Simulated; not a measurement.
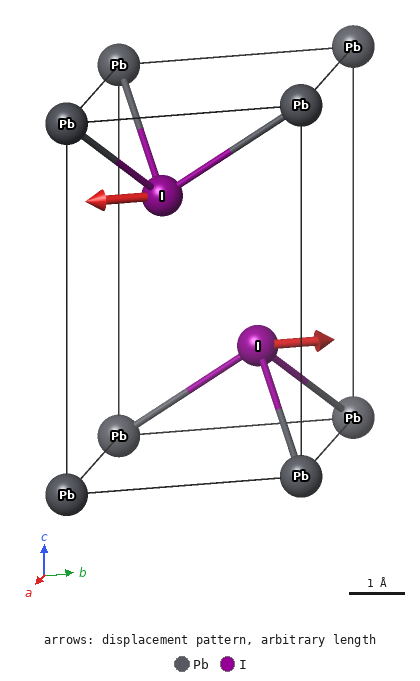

One vibrational mode of crystalline PbI2 at the zone centre. The red arrows give the relative displacements of the atoms. A ball-and-stick model of the cell of the calculation, seen slightly off an axis.

All numbers below come from DFT PBEsol, scalar-relativistic, plane waves, PAW.

Input file:
```yaml
crystal:
  lattice:
    - [4.5452125535, 0.0, 0.0]
    - [-2.2726062768, 3.936269537, 0.0]
    - [0.0, 0.0, 7.0651541109]
  atoms:
    - { symbol: Pb, position: [0.0, 0.0, 0.0] }
    - { symbol: I, position: [0.3333333333, 0.6666666667, 0.2632513231] }
    - { symbol: I, position: [0.6666666667, 0.3333333333, 0.7367486769] }
basis:
  ecutwfc: 420
kpoints:
  mp_grid: { grid: [9, 9, 4] }
hamiltonian:
  xc: pbesol
scf:
  occupations: { method: gaussian, width: 0.05 }
output:
  eigenvalues: true
phonons:
  method: fd
  supercell: [1, 1, 1]
  amplitude: 0.02
  eigenvectors: true
  dielectric: false
```

Command:
```bash
dft run input.yaml --threads 2 --pin off --max-ram 5120MiB --backend cpu --events-out ev --progress --plain --runs-dir out
```

Frequencies are those without the non-analytic (LO–TO) term.

Question: Give the symmetry, activity and frequency of this mode.

Answer: This is the E_g mode (doubly degenerate; one member of the set is drawn) at 2.28 THz, optical level 2 of 4, counted from below, Raman-active by symmetry. The Pb atoms stay at rest; atoms of one kind move against one another, with no net shift of their sublattice.

Cost: the PBEsol phonon run behind this took 47 s on 2 threads of Arm Neoverse V2, with a peak memory of 0.65 GiB. The host was shared, so the time is rough. The program was a development build.
